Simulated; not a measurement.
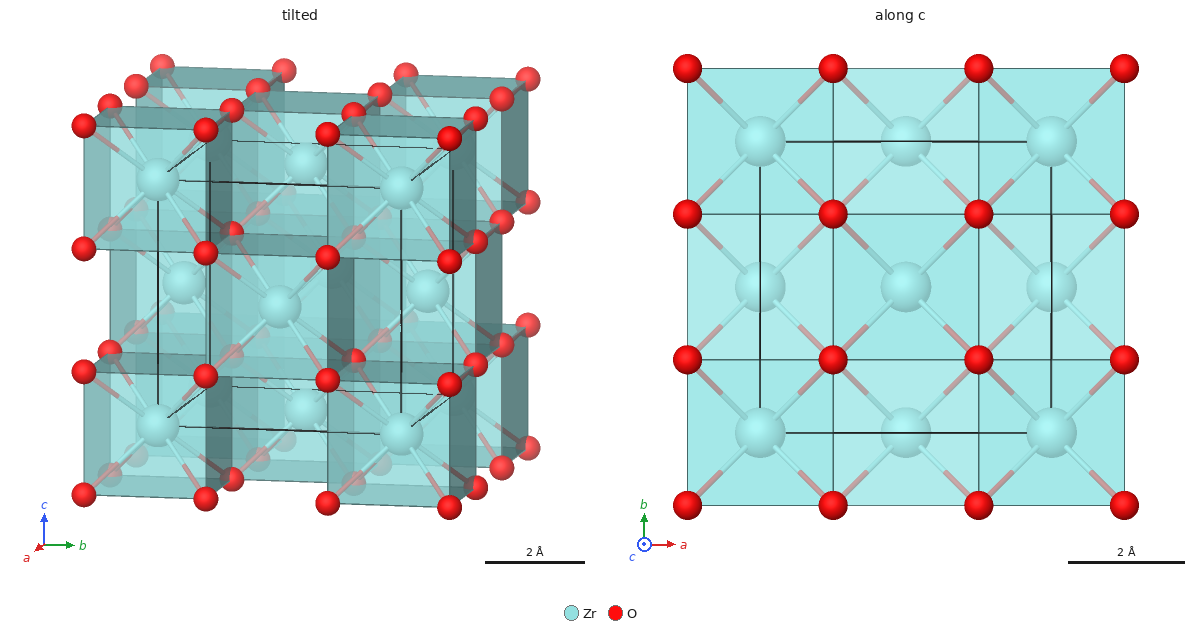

A polyhedral rendering, viewed slightly off an axis and along the c axis. One conventional unit cell is framed, with atoms on its boundary repeated. Some atoms of the next cells are drawn as well.

ZrO$_{2}$, space group Fm-3m (No. 225), a = 5.04 Å, b = 5.04 Å, c = 5.04 Å, α = 90.00°, β = 90.00°, γ = 90.00°.

Level of theory: DFT PBE, scalar-relativistic, plane waves, PAW. Settings were plane-wave cutoff 420 eV, k-points about 0.27 Å⁻¹ apart, no spin polarisation.

Question: Is it conducting or gapped at this level?

Answer: An insulator at this level, with a gap of 3.45 eV on the k-mesh (the true edges may lie between mesh points, so the gap can be somewhat smaller).

Provenance: a structure as deposited in the Crystallography Open Database. It was relaxed with DFT PBE, scalar-relativistic, plane waves, PAW under a constraint or pressure on the cell, so some stress remains.

At this level of theory the cell isn't at rest (compressed, at 12 GPa), so its distances can differ from those at equilibrium, the more so the softer the solid.

Cost: the PBE cell relaxation behind this (3 atoms in its input) took 11 s (wall time) on one thread of Intel Xeon at 2.7 GHz, with a peak memory of 0.33 GiB. The command was `dft run input.yaml --threads 1 --pin off --max-ram 3072MiB --backend cpu --events-out ev --progress --plain --runs-dir out`. The host was shared with other jobs. The program was a development build.
